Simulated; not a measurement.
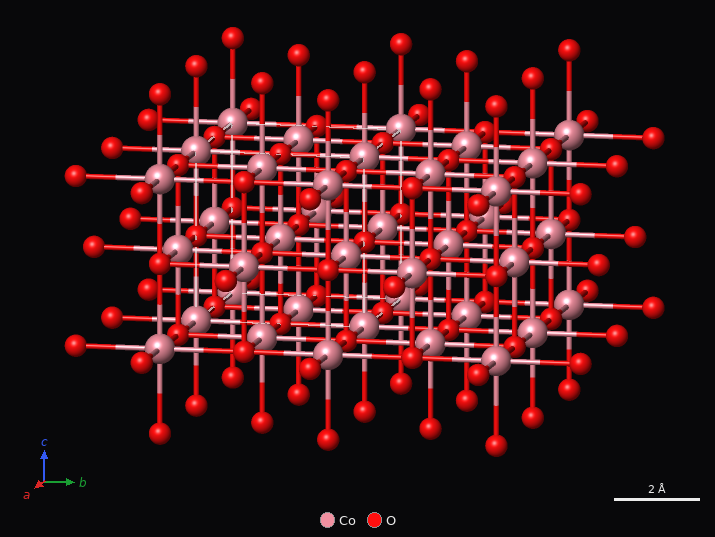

The structure above is drawn in ball-and-stick style and viewed slightly off an axis. The picture spans 2×2×1 cells, one conventional unit cell being drawn with solid lines. Some atoms of the next cells are drawn as well.

The structure is one of CoO. The structure has Fm-3m (No. 225) symmetry and a face-centred cubic lattice. Prototype: rock salt (NaCl type). One cell contains 4 Co, 4 O, 8 atoms in all. The Co atoms are each bonded to six O in an octahedral arrangement at about 2.0 Å. The neighbours of O are six Co in an octahedral arrangement at about 2.0 Å. The bonds build a three-dimensional framework.

Source of the structure: a structure as deposited in the Crystallography Open Database. The cell was then strained or its atoms displaced on purpose. It was relaxed at fixed volume with DFT PBE, scalar-relativistic, plane waves, PAW.

At this level of theory the cell isn't at rest (compressed, at 25 GPa), so its distances can differ from those at equilibrium, the more so the softer the solid.

Timing: a run of the PBE fixed-volume relaxation behind this (2 atoms in its input) took 67 s of wall time on one thread of Arm Neoverse V1, with a peak memory of 0.61 GiB. The host was shared, so the time is rough. The program was a development build.
